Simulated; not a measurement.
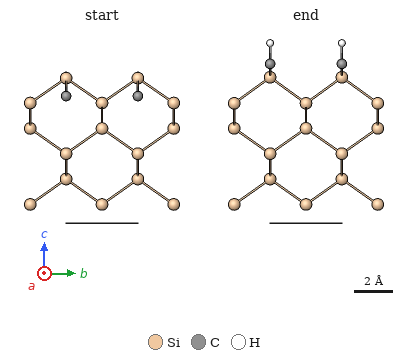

The structure of a slab of composition Si6HC (cut from the Fd-3m phase) before (left) and after (right) a constrained relaxation, at one scale.

The picture is a ball-and-stick view of the cell of the calculation, outlined in the plane, without the vacuum, seen along the a axis.

Case: CH put at a bridge Si-Si site. The slab is the (1 0 0) face of Si with CH on it. 3 atoms are held fixed.

Theory: DFT PBEsol, scalar-relativistic, plane waves, PAW. (plane-wave cutoff 420 eV; k-point mesh 8 × 8 × 1; occupations gaussian; smearing width 0.05 eV; collinear spin; dipole correction; atoms relaxed in a fixed cell; force threshold 0.03 eV/Å; at most 70 steps)

> Describe what moved and what it gained.

The largest moves, 1.74 Å, are those of C and H atoms. By element the largest moves are H 1.74 Å, C 1.73 Å, Si 0.05 Å. The cell doesn't change. Near-neighbour distances that change, for instance: C–Si 2.587 → 3.952 Å, H–Si 1.926 → 2.654 Å, C–Si 2.147 → 2.052 Å, Si–Si 2.337 → 2.373 Å. Bond angles that change, for instance: Si–C–H 63.4° → 110.6°, Si–Si–C 75.2° → 101.9°, Si–C–Si 126.9° → 138.9°. The energy falls by 2.664 eV per cell of the calculation in 11 accepted moves (12 points after the start). Largest force component left free by the constraints: 2 eV/Å at the start, 0.008 eV/Å at the end. 1 step only repeated the SCF at the same geometry. The program noted that the starting moments weren't kept. The run may lie on a higher electronic state than the lowest, so the end point isn't shown to be the ground-state structure. The run took 19 min on 1 thread of Arm Neoverse V2 (shared host), peak memory 0.8 GiB.

Limits of the set-up: the periodic images lie only 3.8 Å apart, so the values are limited by the cell's size.
